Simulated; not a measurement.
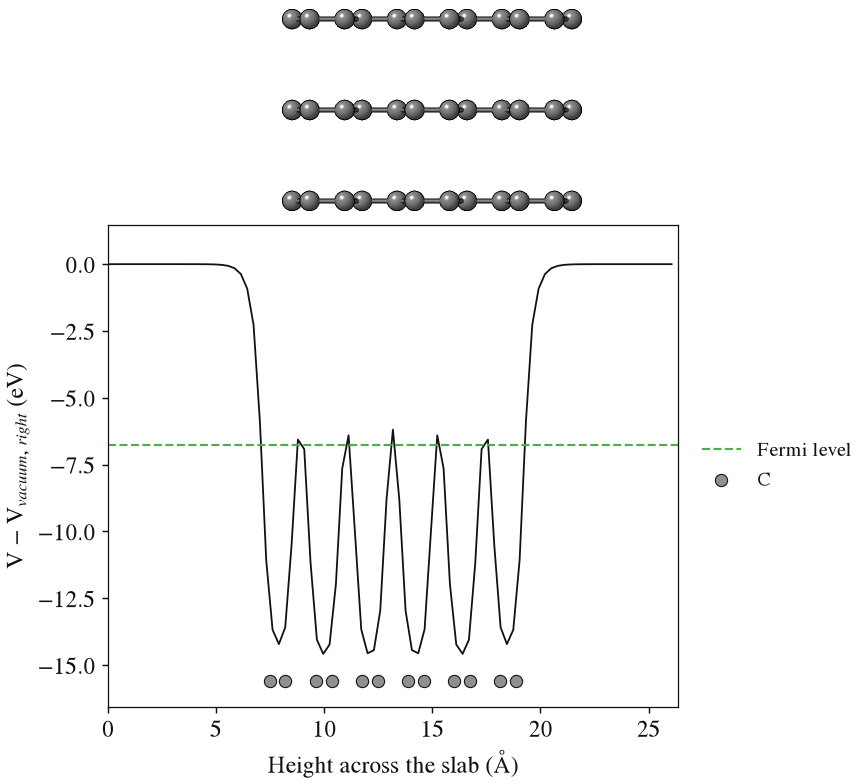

Plane-averaged electrostatic potential energy of an electron across the slab; circles at the bottom mark the heights of the atoms. The structure is drawn too.

Structure: a (010) slab cut from C (Fmmm), unrelaxed, 12 atoms in the cell.

Method: DFT PBEsol, scalar-relativistic, plane waves, PAW, no spin polarisation, 11×7×1 k mesh, 420 eV cutoff, Gaussian smearing of 0.05 eV.

Question: Read off the work function of each face.

Answer: The work function is 6.75 eV, the same on both faces. The two vacuum levels agree, so the slab has no net dipole along its normal.

Question: How thick are slab and vacuum?

Answer: The outermost atoms are 11.4 Å apart, which leaves 15.0 Å of vacuum in a cell 26.4 Å high.

The atoms aren't at rest in this cell (largest force 2.9 eV/Å), so the relaxed material can differ.

Run time: the PBEsol single point behind this (12 atoms in its input) needed 21 s of wall time on one thread (processor not recorded). The program was a development build.
